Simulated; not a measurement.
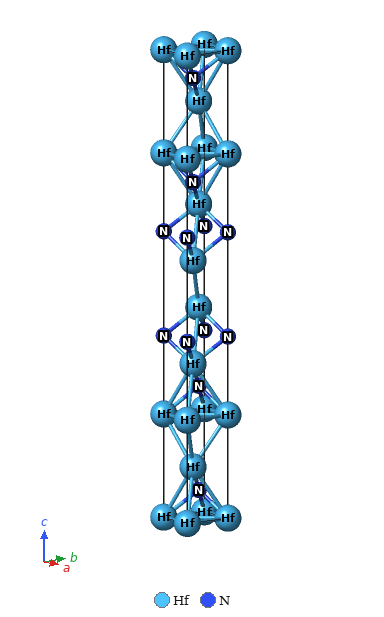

The structure above is drawn in ball-and-stick style and viewed slightly off an axis. One conventional unit cell is framed, with atoms on its boundary repeated. Cell: a = 3.23 Å, b = 3.23 Å, c = 23.39 Å, α = 90.00°, β = 90.00°, γ = 120.00°.

The cell started as a structure listed in the Materials Project. Earlier steps of the study may have refined or changed the cell and positions. An electronic-structure calculation with the program was run on it.

> Caption:

The compound is Hf₃N₂. The symmetry is that of R-3m (No. 166), on a rhombohedral (trigonal R) lattice. Cell content 9 Hf, 6 N; Z = 3. Numbers of contacts at bonding distance: Hf 15 to 18 (mean 16.0) and N 6.

Calculation details: DFT PBEsol, scalar-relativistic, plane waves, PAW; an energy cutoff of 420 eV, k-points about 0.19 Å⁻¹ apart, Gaussian smearing of 0.1 eV, no spin polarisation.

> What is the electronic character?

No gap: in this calculation bands cross the Fermi level.

> Give the Bader charge of each element.

Hf +0.88 to +1.97 e; N -1.86 e.

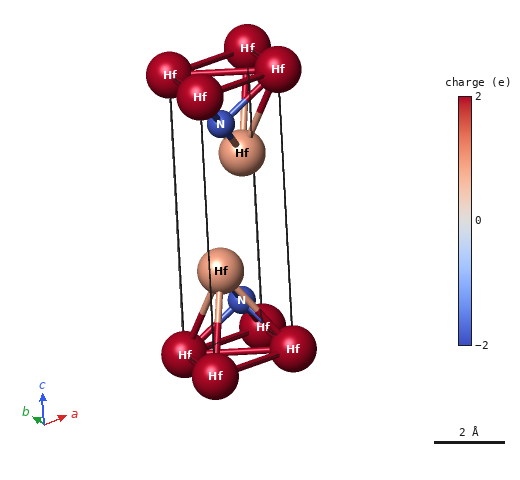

The atoms coloured by those charges. The run's cell of 5 atoms is drawn in a reduced setting, so axes and origin can differ from the first picture.

> Are forces and stress small enough to call this relaxed?

No. The largest force is 0.26 eV/Å, on Hf. The pressure is -6.9 GPa, so the cell would contract.

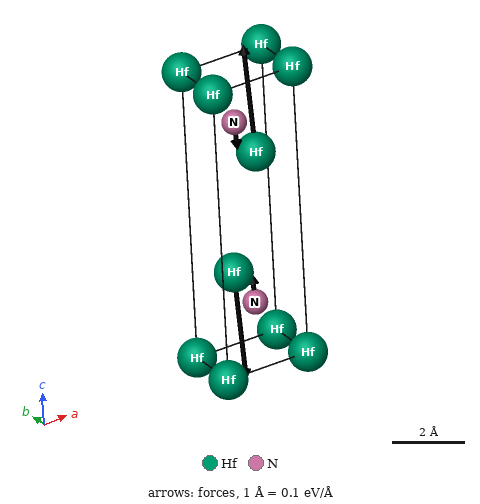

The forces as arrows. The run's cell of 5 atoms is drawn in a reduced setting, so axes and origin can differ from the first picture.

The PBEsol single point behind this (5 atoms in its input) took 3.7 min of wall time on one thread of Intel Xeon Platinum 8259CL (Skylake/Cascade Lake), with a peak memory of 1.4 GiB. The command was `dft run input.yaml --threads 1 --pin off --max-ram 2560MiB --backend cpu --events-out ev --progress --plain --runs-dir out`. The host was shared, and the program was a development build.
